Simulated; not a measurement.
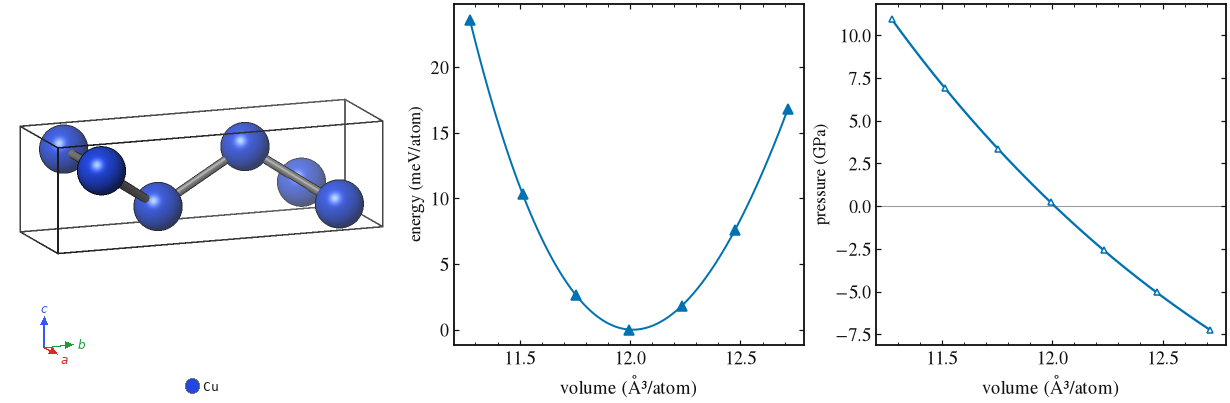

The figure shows the energy and pressure against volume for Cu, space group Cmcm (No. 63). The conventional cell is drawn beside the plot.

Cell as given: a = 4.159 Å, b = 4.159 Å, c = 2.475 Å, α = 90.00°, β = 90.00°, γ = 145.93°; 2 atoms.

How it was computed, with an electronic-structure code: plane-wave DFT, no spin polarisation; energies at scaled volumes of the given cell, shape and fractions fixed, counted from the fit's minimum, third-order Birch-Murnaghan fit. Level: r2SCAN.

```tsv
setting	value
k mesh	11×11×11
occupations	Fermi–Dirac
smearing width	0.05 eV
potentials	built-in PAW
wave cutoff	500 eV
density cutoff	2000 eV
```

### Give the fitted equation-of-state parameters.

A third-order Birch–Murnaghan fit gives V0 = 12.01 Å³/atom, B0 = 147 GPa and B′ = 5.1.

### What does the pressure do across the range?

It falls from 10.94 GPa at volume 11.27 Å³/atom to −7.23 GPa at 12.71 Å³/atom, and changes sign near 12.01 Å³/atom.

Keep in mind: shape and atomic fractions are frozen while scaling, which makes layered, chain and framework solids too stiff.

The computed values:

| volume (Å³/atom) | energy (meV/atom) | pressure (GPa) |
| --- | --- | --- |
| 11.27 | 23.61 | 10.94 |
| 11.51 | 10.30 | 6.92 |
| 11.75 | 2.65 | 3.37 |
| 11.99 | 0.01 | 0.22 |
| 12.23 | 1.82 | −2.58 |
| 12.47 | 7.56 | −5.05 |
| 12.71 | 16.79 | −7.23 |

The r2SCAN equation of state behind this (2 atoms in its input) took 36 s of wall time on 2 threads of Intel Xeon Platinum 8488C (Sapphire Rapids). The host was shared, and the program was a development build.
